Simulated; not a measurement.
Here is a crystal structure:

```
CELL_PARAMETERS angstrom
4.66047 0.00000 0.00000
-2.33023 4.03608 0.00000
0.00000 0.00000 6.55476
ATOMIC_POSITIONS crystal
Ta 0.50000 0.00000 0.00000
Ta 0.50000 0.50000 0.66667
Ta 0.00000 0.50000 0.33333
Si 0.15827 0.31655 0.00000
Si 0.84173 0.15827 0.66667
Si 0.68345 0.84173 0.33333
Si 0.84173 0.68345 0.00000
Si 0.15827 0.84173 0.66667
Si 0.31655 0.15827 0.33333
```

**Interpret the file: composition, symmetry and coordination.**

The stoichiometry is TaSi2. Space group P6_422 (No. 181), lattice primitive hexagonal. In the cell are 3 Ta, 6 Si, which makes 3 formula units. Numbers of contacts at bonding distance: Ta 10 and Si 8. Not all metal-metal contacts are counted.

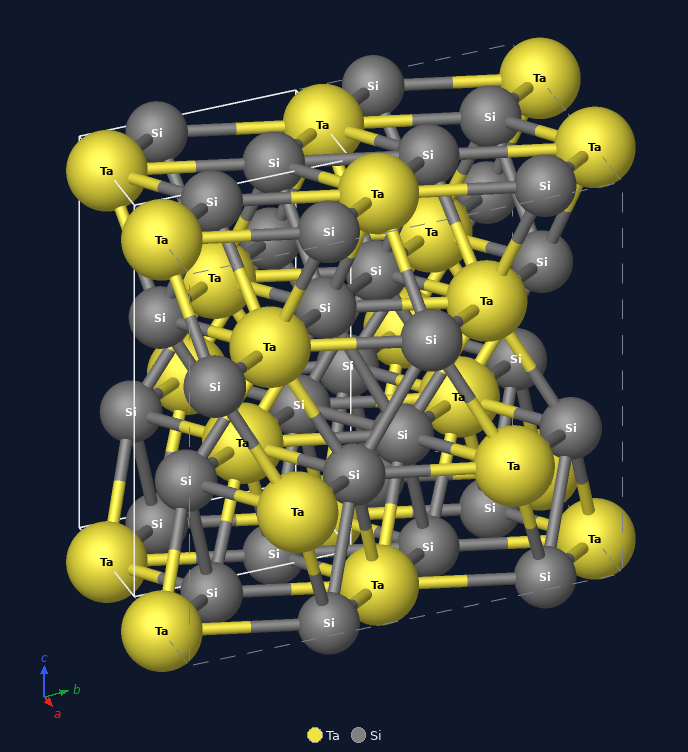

Ball-and-stick representation of a periodic structure, projected slightly off an axis. The solid box is one conventional unit cell, and 2×2×1 cells are shown.

Its origin is a structure as deposited in the Crystallography Open Database. The cell was then strained or its atoms displaced on purpose. It was the input of a calculation with the program.

At this level of theory the run's own cell isn't at rest (compressed, at 11 GPa), so its distances can differ from those at equilibrium, the more so the softer the solid.

Run time: the r2SCAN single point behind this (9 atoms in its input) needed 37 s (wall time) on 2 threads of Intel Xeon Platinum 8259CL (Skylake/Cascade Lake), with a peak memory of 0.82 GiB. Command: `dft run input.yaml --threads 2 --pin off --max-ram 5120MiB --backend cpu --events-out ev --progress --plain --runs-dir out`. The host was shared with other jobs. The program was a development build.
